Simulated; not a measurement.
Input file:

```
crystal:
  lattice:
    - [5.1005865335, 0.0, 0.0]
    - [-2.5502932667, 4.4172375122, 0.0]
    - [0.0, 0.0, 27.0059130149]
  atoms:
    - { symbol: Ti, position: [0.0, 0.0, 0.2777169576] }
    - { symbol: Ti, position: [0.6666666667, 0.3333333333, 0.2900801668] }
    - { symbol: O, position: [0.0, 0.6877601388, 0.3271188498] }
    - { symbol: O, position: [0.3122398612, 0.3122398612, 0.3271188498] }
    - { symbol: O, position: [0.6877601388, 0.0, 0.3271188498] }
    - { symbol: Ti, position: [0.3333333333, 0.6666666667, 0.3641575327] }
    - { symbol: Ti, position: [0.0, 0.0, 0.3765207419] }
    - { symbol: O, position: [0.3333333333, 0.9789065278, 0.4135594249] }
    - { symbol: O, position: [0.0210934722, 0.3544268055, 0.4135594249] }
    - { symbol: O, position: [0.6455731945, 0.6666666667, 0.4135594249] }
    - { symbol: Ti, position: [0.6666666667, 0.3333333333, 0.4505981078] }
    - { symbol: Ti, position: [0.3333333333, 0.6666666667, 0.4629613171] }
    - { symbol: O, position: [0.6666666667, 0.0210934722, 0.5] }
    - { symbol: O, position: [0.9789065278, 0.6455731945, 0.5] }
    - { symbol: O, position: [0.3544268055, 0.3333333333, 0.5] }
    - { symbol: Ti, position: [0.0, 0.0, 0.5370386829] }
    - { symbol: Ti, position: [0.6666666667, 0.3333333333, 0.5494018922] }
    - { symbol: O, position: [0.0, 0.3122398612, 0.5864405751] }
    - { symbol: O, position: [0.6877601388, 0.6877601388, 0.5864405751] }
    - { symbol: O, position: [0.3122398612, 0.0, 0.5864405751] }
    - { symbol: Ti, position: [0.3333333333, 0.6666666667, 0.6234792581] }
    - { symbol: Ti, position: [0.0, 0.0, 0.6358424673] }
    - { symbol: O, position: [0.3333333333, 0.3544268055, 0.6728811502] }
    - { symbol: O, position: [0.6455731945, 0.9789065278, 0.6728811502] }
    - { symbol: O, position: [0.0210934722, 0.6666666667, 0.6728811502] }
    - { symbol: Ti, position: [0.6666666667, 0.3333333333, 0.7099198332] }
    - { symbol: Ti, position: [0.3333333333, 0.6666666667, 0.7222830424] }
basis:
  ecutwfc: 420
kpoints:
  mp_grid: { grid: [9, 9, 1] }
hamiltonian:
  xc: pbe
scf:
  occupations: { method: gaussian, width: 0.1 }
output:
  forces: true
  stress: true
  eigenvalues: true
  write_density: true
  write_potential: true
  elf: true
  volumetric_format: npy
efield:
  axis: 3
  dipole_correction: true
  ramp_width: 0.04
```

Command:

```sh
dft run input.yaml --threads 4 --pin off --max-ram 10240MiB --backend cpu --events-out ev --progress --plain --runs-dir out
```

Not relaxed (largest force component 1.3 eV/Å); computed without spin polarisation.

Theory: DFT PBE, scalar-relativistic, plane waves, PAW.

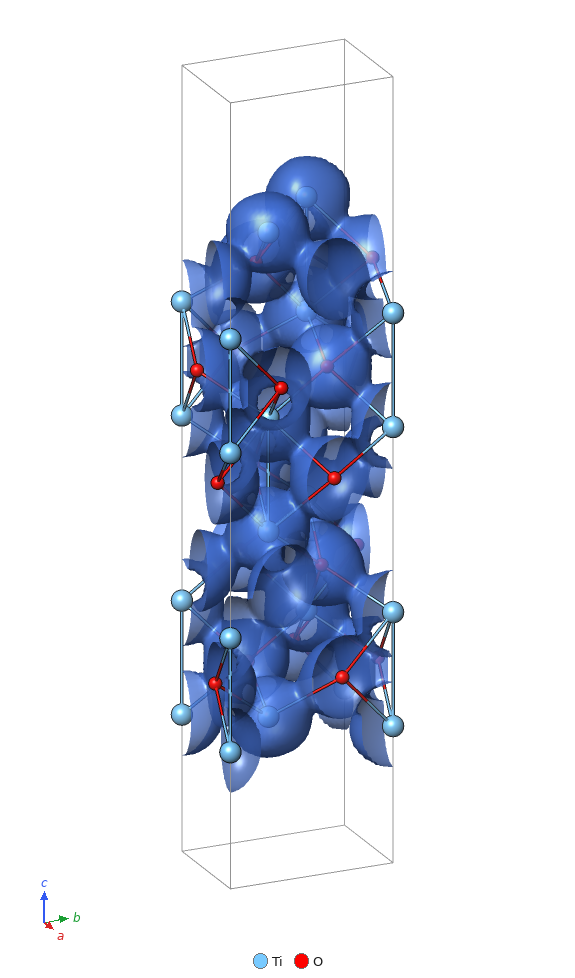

Ti4O5 (slab). Isosurface of the valence charge density (pseudo) at 0.4 e/Å³ (blue), seen slightly off an axis. Sticks mark near contacts.

The density is the valence pseudo-density of a PAW calculation; it isn't the true density close to the nuclei.

Which contacts does the surface bridge?

At this value the density is joined into sheets; it holds about 85 % of the electrons treated as valence (semicore included). It bridges the sampled Ti–O (2.02 Å) and Ti–O (2.08 Å) contacts, where the density stays above the isovalue. It is pinched off along the sampled Ti–Ti (2.67 Å) contacts. On the grid the lowest density along these lines, outside the cores, is 0.59 e/Å³ (Ti–O, 2.02 Å), 0.27 e/Å³ (Ti–Ti, 2.67 Å) and 0.51 e/Å³ (Ti–O, 2.08 Å).

Metal or insulator at this level of theory?

It has no gap at the Fermi level in this calculation.

The PBE single point behind this (27 atoms in its input) took 95 s (wall time) on 4 threads of Intel Xeon at 2.5 GHz (Skylake/Cascade Lake), with a peak memory of 2.4 GiB. The host was shared, and the program was a development build.
